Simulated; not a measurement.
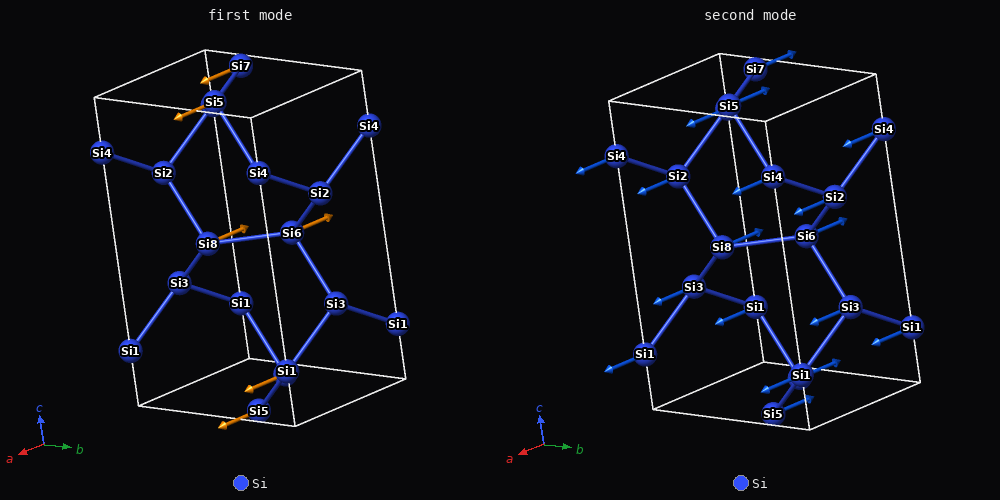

The system is Si (I4/mmm, No. 139; 8 atoms in the cell); the picture shows the reference structure; its two panels give the patterns of the first and the second mode as arrows. The energy is mapped over two normal modes frozen in (zone-centre modes of the 8-atom cell of this scan, which folds in the wave vector (0, 0, 1/2) of the primitive cell). The first coordinate is: amplitude of mode 4 (126 cm⁻¹), largest displacement; the second: amplitude of mode 7 (146 cm⁻¹), largest displacement. Nothing is relaxed (the cell and all other modes fixed). Grid: 11 × 11 points; 36 points were computed and 85 follow by symmetry. Points are written as (first, second). Energies are in eV per cell, from the lowest grid point. The band gap closes in part of the range. All numbers below come from an electronic-structure code, DFT PBE, scalar-relativistic, plane waves, PAW. Settings: cutoff 420 eV, k-mesh 10×10×4 in the order of the run's cell vectors, gaussian smearing 0.05 eV, no spin polarisation.

Its coordinates:

```xyz
8
Lattice="0.0000 0.0000 3.8608 3.3456 -3.3456 -1.9304 6.6912 6.6912 0.0000" Properties=species:S:1:pos:R:3 pbc="T T T"
Si    1.1951    1.1951    0.0000
Si    4.5407    4.5407    1.9304
Si    2.1505    2.1505    1.9304
Si    5.4961    5.4961    0.0000
Si    2.1505   -2.1505    1.9304
Si    5.4961    1.1951    0.0000
Si    1.1951   -1.1951    0.0000
Si    4.5407    2.1505    1.9304
```

The input of one point:

```yaml
crystal:
  lattice:
    - [0.0, 0.0, 3.8608359371]
    - [3.3455832253, -3.3455832253, -1.9304179686]
    - [6.6911664507, 6.6911664507, 0.0]
  atoms:
    - { symbol: Si, position: [0.0, 0.0, 0.1786105076] }
    - { symbol: Si, position: [0.5, 0.0, 0.6786105076] }
    - { symbol: Si, position: [0.5, 0.0, 0.3213894924] }
    - { symbol: Si, position: [0.0, 0.0, 0.8213894924] }
    - { symbol: Si, position: [0.8213894924, 0.6427789847, 0.0] }
    - { symbol: Si, position: [0.3213894924, 0.6427789847, 0.5] }
    - { symbol: Si, position: [0.1786105076, 0.3572210153, 0.0] }
    - { symbol: Si, position: [0.6786105076, 0.3572210153, 0.5] }
basis:
  ecutwfc: 420
kpoints:
  mp_grid: { grid: [10, 10, 4] }
hamiltonian:
  xc: pbe
  pseudopotentials: { kind: paw, paw: { folder: soft_1 } }
scf:
  occupations: { method: gaussian, width: 0.05 }
output:
  forces: true
  stress: true
  eigenvalues: true
```

Range: amplitude of mode 4 (126 cm⁻¹), largest displacement from −0.426 to 0.426 Å; amplitude of mode 7 (146 cm⁻¹), largest displacement from −0.261 to 0.261 Å.

What landscape does the calculation give?

Answer. The lowest grid point is at (0.000 Å, 0.000 Å). It is the only kind of minimum in the scanned range. The highest grid point, (−0.426 Å, −0.261 Å), lies 1.36 eV above the lowest.

```
second ↓, first →  −0.426  −0.341  −0.256  −0.170  −0.085  0.000  0.085  0.170  0.256  0.341  0.426
            0.261    1.36    1.13    0.94    0.80    0.72   0.69   0.72   0.80   0.94   1.13   1.36
            0.209    1.09    0.86    0.68    0.54    0.45   0.43   0.45   0.54   0.68   0.86   1.09
            0.157    0.88    0.66    0.47    0.34    0.26   0.23   0.26   0.34   0.47   0.66   0.88
            0.104    0.73    0.51    0.33    0.20    0.13   0.10   0.13   0.20   0.33   0.51   0.73
            0.052    0.64    0.42    0.25    0.12    0.05   0.02   0.05   0.12   0.25   0.42   0.64
            0.000    0.61    0.39    0.22    0.10    0.02   0.00   0.02   0.10   0.22   0.39   0.61
           −0.052    0.64    0.42    0.25    0.12    0.05   0.02   0.05   0.12   0.25   0.42   0.64
           −0.104    0.73    0.51    0.33    0.20    0.13   0.10   0.13   0.20   0.33   0.51   0.73
           −0.157    0.88    0.66    0.47    0.34    0.26   0.23   0.26   0.34   0.47   0.66   0.88
           −0.209    1.09    0.86    0.68    0.54    0.45   0.43   0.45   0.54   0.68   0.86   1.09
           −0.261    1.36    1.13    0.94    0.80    0.72   0.69   0.72   0.80   0.94   1.13   1.36
```

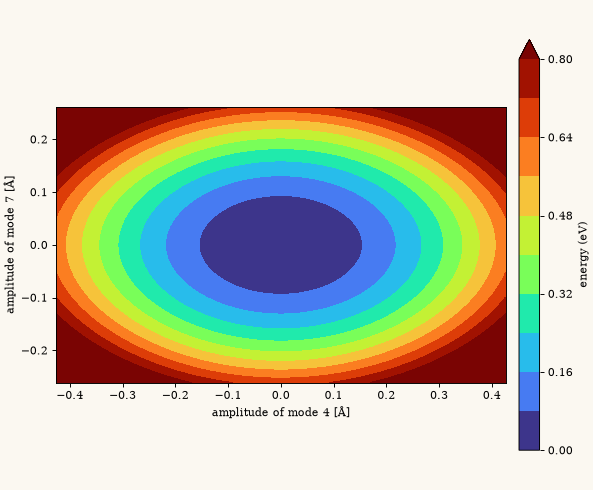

Drawn: filled contours, one colour for all values above the top of the scale. Between grid points the surface is interpolated.

Each point was launched as `dft run input.yaml --threads 2 --pin off --max-ram 4096MiB --backend cpu --events-out ev --progress --plain --runs-dir out`. The whole map (36 points run) took 19 min on 2 threads of Arm Neoverse N1, with other jobs on the host.
